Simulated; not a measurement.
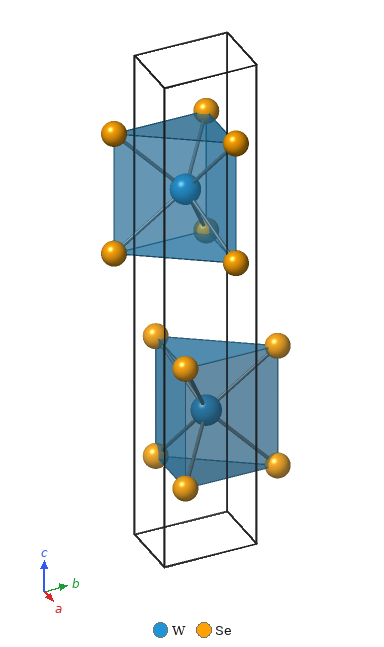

Polyhedral representation of a periodic structure, projected slightly off an axis. Thin lines show the conventional unit cell, with boundary atoms drawn in all their periodic places. Some neighbours outside the box are added.

WSe₂, 2H molybdenite (MoS₂) type, space group P6_3/mmc (No. 194), a = 3.368 Å, b = 3.368 Å, c = 13.149 Å, α = 90.00°, β = 90.00°, γ = 120.00°. The cell started as a structure listed in the Materials Project. The cell was then strained or its atoms displaced on purpose. It was run through an electronic-structure code as a DFT input.

This one geometry was computed with an electronic-structure code (DFT, plane waves, PAW) at three levels of theory: r2SCAN, HSE06 and PBE.

> Which level gives the highest pressure at this volume, and what does that say about its equilibrium volume?

Highest: PBE (0.1 GPa), which points to the largest equilibrium volume. Lowest, with the smallest volume: HSE06 (-4.1 GPa). Levels within 0.5 GPa of each other can't be told apart.

> How does the band gap change with the level of theory?

PBE: a gap of 0.91 eV, indirect; r2SCAN: a gap of 0.99 eV, indirect; HSE06: a gap of 1.32 eV, indirect.

> Collect the results in a table.

| level | cutoff (eV) | k-mesh of the run's cell | gap (eV) | pressure (GPa) |
| --- | --- | --- | --- | --- |
| r2SCAN | 500 | 12×12×2 | 0.99 | -2.0 |
| HSE06 | 420 | 6×6×2 | 1.32 | -4.1 |
| PBE | 420 | 12×12×2 | 0.91 | 0.1 |

Gaps are taken on the k-mesh, the band path or extra points of each run.

Wall-clock times with 6 atoms in the input: PBE single point, 4.4 s; r2SCAN single point, 9.4 s; HSE06 single point, 1.7 min. They ran on 4 threads of Arm Neoverse V2. Launch command: `dft run input.yaml --threads 4 --pin off --max-ram 5529MiB --backend cpu --events-out ev --progress --plain --runs-dir out`. This isn't a like-for-like benchmark. The hosts were shared, and the program was a development build.
